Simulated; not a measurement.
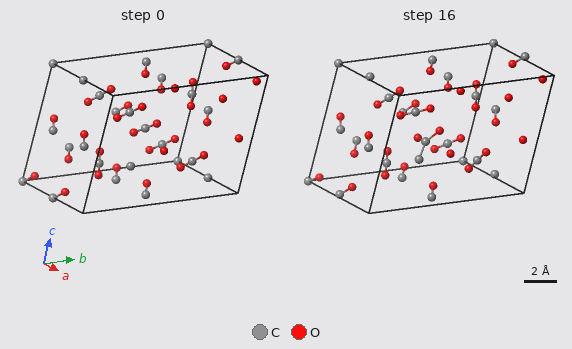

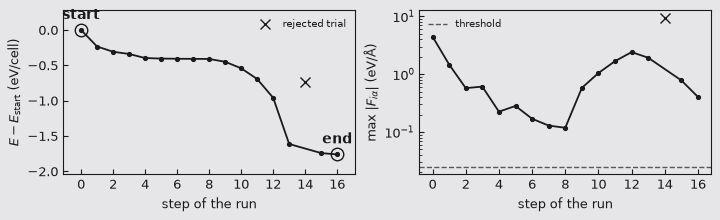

First and last geometry of a relaxation of a defect cell of composition C17O31 (cell charge −1), with the history of the run. The picture is a ball-and-stick view of the cell of the calculation (origin shifted), seen slightly off an axis.

Case: C on a O site (f), charge -1, atoms relaxed at the host's cell.

These are results of DFT PBE+D3(BJ), scalar-relativistic, plane waves, PAW, not measurements. (plane-wave cutoff 420 eV; k-point mesh 2 × 2 × 2; occupations gaussian; smearing width 0.01 eV; collinear spin; atoms relaxed in a fixed cell; force threshold 0.025 eV/Å; at most 45 steps)

> What do the curves and the structures tell?

The run was cut off at its time limit before the relaxation converged, so the last structure is only a point on the way. Over 15 accepted moves (16 points after the start) the energy falls by 1.759 eV per cell of the calculation. Largest force component: 4.5 eV/Å at the start, 0.41 eV/Å at the end. The line search rejected the trial step at point 14 of the run, counted from 0. The largest move is that of a C atom, 1.05 Å roughly along [3 −2 −2]. Largest moves by element: C 1.05 Å, O 0.59 Å. The cell stays as it was. Near-neighbour distances that change, for instance: C–C 3.039 → 1.444 Å, C–O 1.170 → 1.280 Å, C–C 1.356 → 1.268 Å, C–O 1.169 → 1.256 Å. New near contacts form: C–C (3.04 → 1.44 Å). Bond angles that change, for instance: O–C–O 178.6° → 126.1°, C–C–O 179.9° → 176.9°, O–C–O 179.8° → 177.0°.

Limits of the set-up: the cell is charged, on a uniform background, and energies carry no finite-size correction.

Time and hardware: the PBE+D3(BJ) relaxation behind this (48 atoms in its input) was stopped at its time limit after 15 min of wall time on 4 threads of Arm Neoverse V1, with a peak memory of 3.3 GiB. Launch command: `dft run input.yaml --threads 4 --pin off --max-ram 6144MiB --backend cpu --events-out ev --progress --plain --runs-dir out`. The machine was shared, so the time is rough. The program was a development build.
